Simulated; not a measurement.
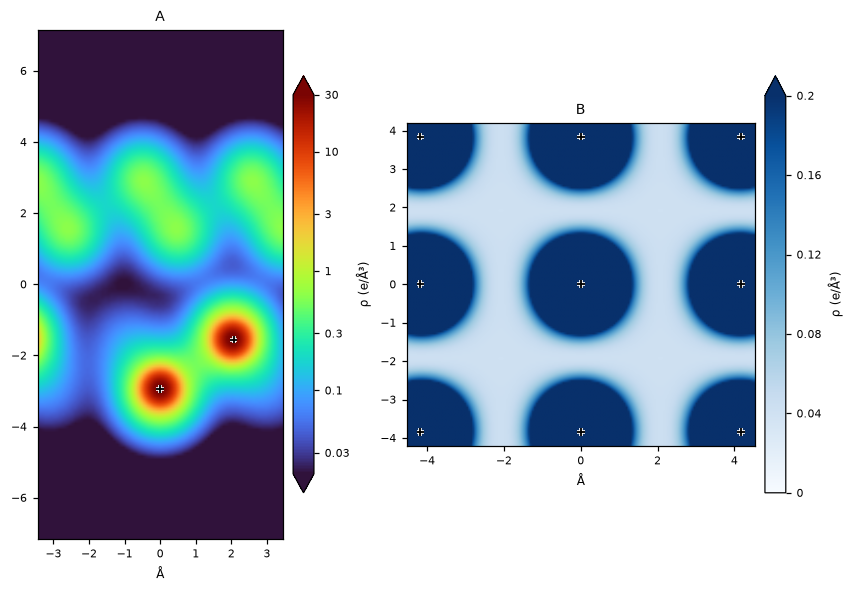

The valence charge density (pseudo) of 2 systems, each on a plane through atoms (crosses mark nuclei in the plane).

These are results of an electronic-structure code, DFT PBE+D3(BJ), scalar-relativistic, plane waves, PAW, not measurements.

System 1: Ba, the (010) plane of the conventional cell. Space group P6/mmm.

```cif
data_structure
_symmetry_space_group_name_H-M 'P 1'
_symmetry_Int_Tables_number 1
_cell_length_a 4.1729
_cell_length_b 4.1739
_cell_length_c 3.8469
_cell_angle_alpha 90.000
_cell_angle_beta 90.000
_cell_angle_gamma 119.992
_cell_volume 58.03
loop_
_atom_site_label
_atom_site_type_symbol
_atom_site_fract_x
_atom_site_fract_y
_atom_site_fract_z
_atom_site_occupancy
Ba1 Ba 0.00000 0.00000 0.00000 1
```

System 2: As (slab), the (110) plane of the calculation cell, a cut from vacuum to vacuum. 

Which map belongs to which system?

Panel A is system 2, As: the plane holds As. As–As (2.49 Å): the density is about 0.53 e/Å³ at the midpoint. Panel B is system 1, Ba: the plane holds Ba. Ba–Ba (3.85 Å): ρ at the midpoint is about 0.04 e/Å³.

Wall time of the runs: PBE+D3(BJ) relaxation (4 atoms), 14 s on 4 threads of Intel Xeon Platinum 8559C (Emerald Rapids); PBE+D3(BJ) cell relaxation, 2.7 min on one thread of Arm Neoverse V1. This isn't a like-for-like benchmark. The hosts were shared, and the program was a development build.
